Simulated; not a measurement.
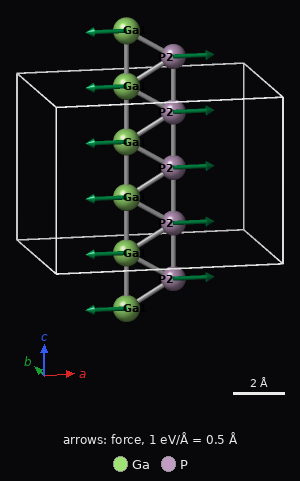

Starting geometry of a wire of composition GaP with the computed forces as green arrows. Style: ball-and-stick. Shown: the 3 repeat of the cell, with the vacuum cut short, slightly off an axis.

Case: strip chain of atoms.

All numbers below come from DFT PBEsol, scalar-relativistic, plane waves, PAW. Set-up: plane-wave cutoff 420 eV; k-point mesh 1 × 1 × 28; occupations gaussian; smearing width 0.05 eV; collinear spin; cell relaxed at fixed a, b, alpha, beta, gamma; force threshold 0.01 eV/Å; at most 45 steps.

**What follows when this structure is relaxed?**

It isn't relaxed: the largest force vector, on P atoms, is 3.36 eV/Å. The atoms end up moving mostly along the starting forces (cosine between the two patterns 1.00). The largest moves relative to the structure's centre, 0.14 Å, are those of Ga1 and P2. By element the largest moves are Ga 0.14 Å, P 0.14 Å. Along the periodic axis the drawn cell goes c 6.740 → 7.316 Å (+8.5 %). Some distances before and after: Ga1–P2 2.214 → 2.501 Å, Ga1–Ga1 2.247 → 2.439 Å, P2–P2 2.247 → 2.439 Å. Bond angles that change, for instance: P2–Ga1–P2 61.0° → 58.4°, Ga1–P2–Ga1 61.0° → 58.4°. The energy falls by 0.660 eV per cell of the calculation in 5 accepted moves (6 points after the start). The largest force component goes from 3.4 to 0.002 eV/Å. The SCF was repeated once at an unchanged geometry on a basis and grid sized afresh for the cell, which shifted the energy by 1.6 meV per cell of the calculation at most. The program noted that the starting moments weren't kept. The run took 23 s on 2 threads of AMD EPYC 9R45 96-Core Processor (Zen 5), on a shared host, peak memory 0.55 GiB.

Limits of the set-up: the k-point mesh may be coarse for a cell with partly filled bands.
